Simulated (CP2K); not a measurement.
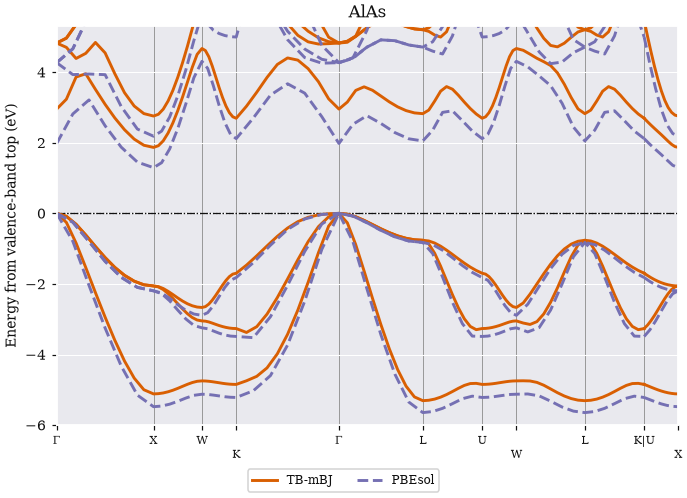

Band structures of zincblende AlAs, space group F-43m, 2 atoms in the primitive cell (cubic a = 5.661 Å), by two methods on the same cell. Each is counted from its own valence-band top.

**What changes from one method to the other?**

TB-mBJ gives a gap of 1.87 eV along the path and PBEsol gives a gap of 1.29 eV along the path.

Settings. TB-mBJ: POTENTIAL_UZH As GTH-PBE-q5, Al GTH-PBE-q3; TZVP-MOLOPT-PBE-GTH basis, no spin polarisation, no spin-orbit coupling, 8×8×8 k mesh, Fermi-Dirac smearing of 0.01 eV (CP2K 2026.2). PBEsol: POTENTIAL_UZH As GTH-PBE-q5, Al GTH-PBE-q3; TZVP-MOLOPT-PBE-GTH basis, no spin polarisation, no spin-orbit coupling, 8×8×8 k mesh, Fermi-Dirac smearing of 0.026 eV (CP2K).

The potentials were made for another functional. The basis of atomic orbitals isn't converged, which shifts gaps and empty levels. Spin-orbit coupling is left out, which matters for As. TB-mBJ: this is a model potential without an energy functional, so only levels have meaning. LDA, GGA and most meta-GGA functionals understate gaps.

Wall time of the runs with 2 atoms in the input: PBEsol band structure, 22 s; TB-mBJ band structure, 80 s. They ran on one thread of Arm Neoverse V2. Launch command: `OMP_NUM_THREADS=1 cp2k.psmp -i alas_bands.inp -o alas_bands.out`. The times give a sense of scale, and aren't a controlled comparison. The hosts were shared with other jobs.
